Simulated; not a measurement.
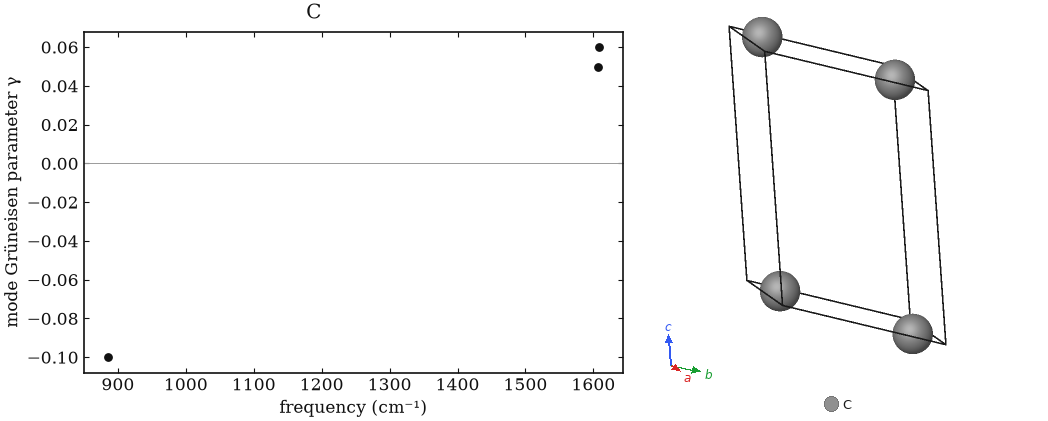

The plot gives the computed mode Grüneisen parameters against frequency for C, space group R-3m (No. 166). The cell is drawn beside the plot.

Structure:
```yaml
crystal:
  lattice:
    - [2.11730, -1.22244, -0.01166]
    - [2.11730, 1.22244, -0.01166]
    - [-1.39178, 0.00000, 3.33675]
  atoms:
    - { symbol: C, position: [0.83338, 0.83338, 0.00015] }
    - { symbol: C, position: [0.16662, 0.16662, 0.99985] }
```

Computed with an electronic-structure code: mode Grüneisen parameters, minus d ln(frequency) over d ln(volume), from cells at 0.98 and 1.02 times the rest volume with shape and atoms relaxed, modes matched by rank; plane waves with PAW datasets, Γ-centred k mesh. Level: LDA, no spin polarisation.

- wave cutoff: 420 eV
- k mesh: 14×14×8
- occupations: fixed
- phonon method: linear response
- q mesh: 1×1×1

**What range do the mode Grüneisen parameters cover, and does any mode soften under pressure?**

They run from −0.10 to 0.06; 1 of the 3 modes have negative values and soften under compression.

Keep in mind: a crossing between the sampled k points may be missed; response not fully shown to be converged on the k mesh.

Wall-clock times: LDA cell relaxation (2 atoms), 4.5 s; LDA fixed-volume relaxation (2 runs, 2 atoms), 9.1 to 10 s each; LDA phonon run (3 runs), 49 to 55 s each. They ran on one thread of AMD EPYC 9R45 (Zen 5). The times give a sense of scale, and aren't a controlled comparison. The hosts were shared, and the program was a development build.
